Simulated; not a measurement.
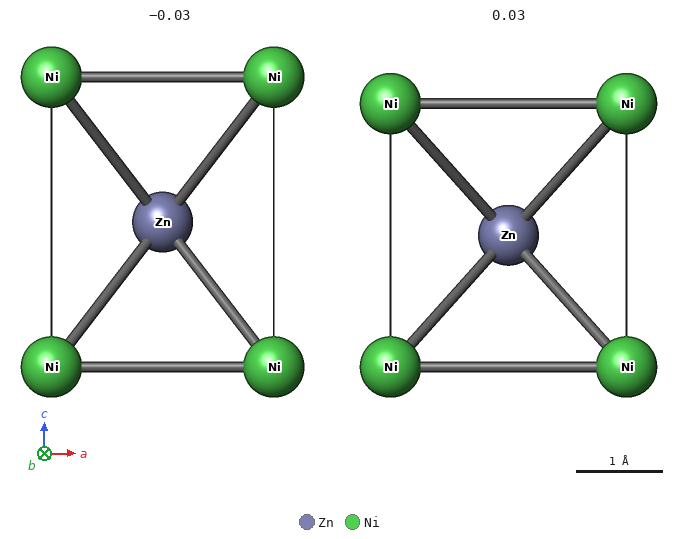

Crystalline ZnNi (set up in P4/mmm), under biaxial strain in the a–b plane (c relaxed, atoms fixed by symmetry), with energies (extrapolated to zero smearing) counted from the relaxed crystal, which is the row at zero. The picture shows the first and the last member. Style: ball-and-stick. Shown: the cell of the calculation, along the b axis.

Computed with an electronic-structure code: DFT PBEsol, scalar-relativistic, plane waves, PAW. Settings: plane-wave cutoff 420 eV; k-point mesh 20 × 20 × 16; occupations gaussian; smearing width 0.1 eV; no spin polarisation; force threshold 0.008 eV/Å.

| strain | energy (meV/atom) | a (Å) | c (Å) |
| --- | --- | --- | --- |
| −0.03 | 8.86 | 2.588 | 3.374 |
| −0.02 | 3.79 | 2.615 | 3.322 |
| −0.01 | ? | ? | ? |
| 0.0 | 0.00 | 2.669 | 3.221 |
| 0.01 | 0.87 | 2.695 | 3.172 |
| 0.02 | 3.22 | 2.722 | 3.120 |
| 0.03 | 6.56 | 2.749 | 3.066 |

**Fill in the missing row.**

A parabola through three neighbouring rows (−0.03, −0.02, 0.0) gives, with Lagrange weights, (−0.3333)(8.86) + (1.0000)(3.79) + (0.3333)(0.00) = 0.84 meV/atom. The calculation gives 0.90 meV/atom (a = 2.642 Å, c = 3.272 Å). The estimate is 0.06 meV/atom too low. From the first member to the last: Zn–Zn 2.588 → 2.749 Å, Ni–Ni 2.588 → 2.749 Å, Ni–Zn 2.489 → 2.475 Å.

The whole series:

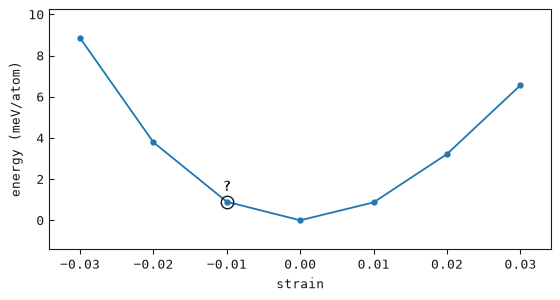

Whether another phase lies lower wasn't checked.

Limits of the set-up: an element that often carries a moment was run without spin polarisation.

Wall time of the runs with 2 atoms in the input, where recorded: PBEsol single point, 11 s; PBEsol cell relaxation (6 runs), 63 to 91 s each. They ran on one thread of Arm Neoverse V2. Launch command: `dft run input.yaml --threads 1 --pin off --max-ram 2560MiB --backend cpu --events-out ev --progress --plain --runs-dir out`. This isn't a like-for-like benchmark. The hosts were shared, and the program was a development build.
